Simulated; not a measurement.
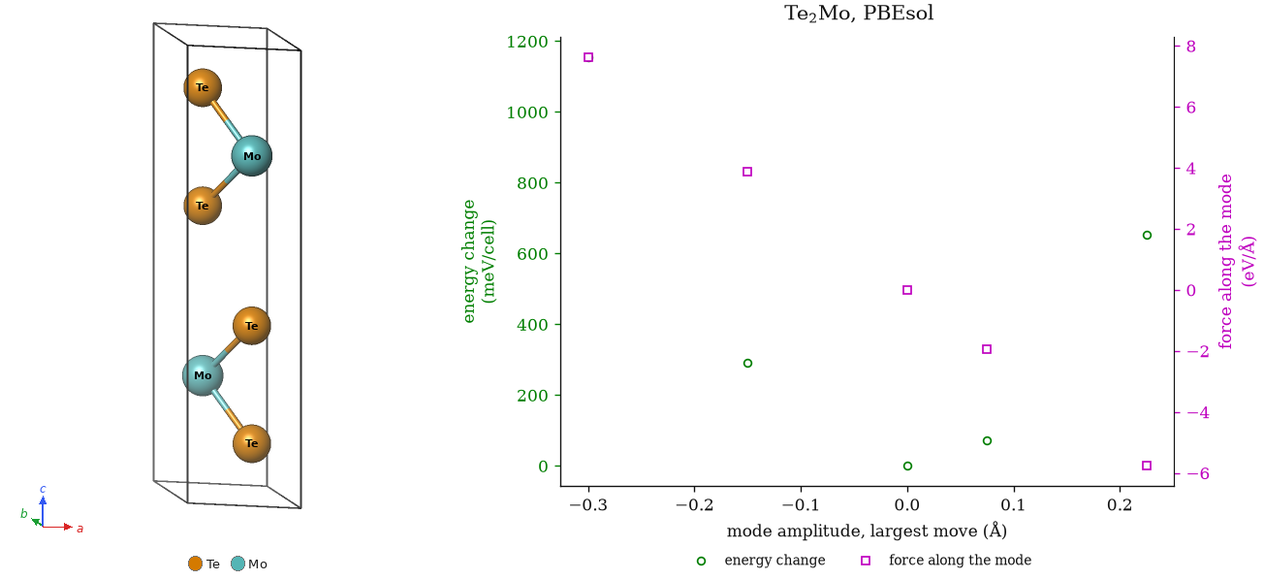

Method: a normal mode of the cell frozen into a crystal at growing amplitude, by plane-wave density functional theory with PAW datasets, free energies less that of the undisturbed cell; scalar-relativistic. Level: PBEsol, no spin polarisation.

- wave cutoff: 420 eV
- k mesh: 12×12×2
- occupations: Gaussian
- smearing width: 0.05 eV
- k shift: (0, 0, 0) (mesh steps)
- start: relaxed

Structure:
```
CELL_PARAMETERS angstrom
3.49399 0.00000 0.00000
-1.74700 3.02589 0.00000
0.00000 0.00000 14.00854
ATOMIC_POSITIONS crystal
Te 0.33333 0.66667 0.62113
Te 0.66667 0.33333 0.12113
Te 0.33333 0.66667 0.87887
Te 0.66667 0.33333 0.37887
Mo 0.33333 0.66667 0.25000
Mo 0.66667 0.33333 0.75000
```

Displacement pattern for amplitude 1 (x, y, z for each atom, in the order of the cell):
```json
{"atom": "Te1", "x": "-0.71", "y": "-0.71", "z": "0.00"}
{"atom": "Te2", "x": "0.71", "y": "0.71", "z": "0.00"}
{"atom": "Te3", "x": "0.71", "y": "0.71", "z": "0.00"}
{"atom": "Te4", "x": "-0.71", "y": "-0.71", "z": "0.00"}
{"atom": "Mo5", "x": "0.00", "y": "0.00", "z": "0.00"}
{"atom": "Mo6", "x": "0.00", "y": "0.00", "z": "0.00"}
```

**Figure.** Energy change and force along the mode against mode amplitude for Te₂Mo, space group P6_3/mmc (No. 194). The cell is drawn beside the plot.

The energy rises on both sides of the starting structure, which is therefore a minimum along this path. The energy change is 1154.7 meV/cell at mode amplitude −0.300 Å and 652.0 meV/cell at 0.225 Å; the lowest computed point is at mode amplitude 0.000 Å (0.0 meV/cell), and no other minimum shows among the points. The force along the mode falls from 7.6 eV/Å at mode amplitude −0.300 Å to −5.8 eV/Å at 0.225 Å, and changes sign near 0.00 Å.

Time and hardware: 5 of the runs behind this (PBEsol single point; inputs of 6 atoms) took 29 s to 1.7 min of wall time each (median 98 s), on 2 threads of Intel Xeon at 2.5 GHz (Skylake/Cascade Lake). Launch command: `dft run input.yaml --threads 2 --pin off --max-ram 5120MiB --backend cpu --events-out ev --progress --plain --runs-dir out`. The hosts were shared, so the times are rough. The program was a development build.
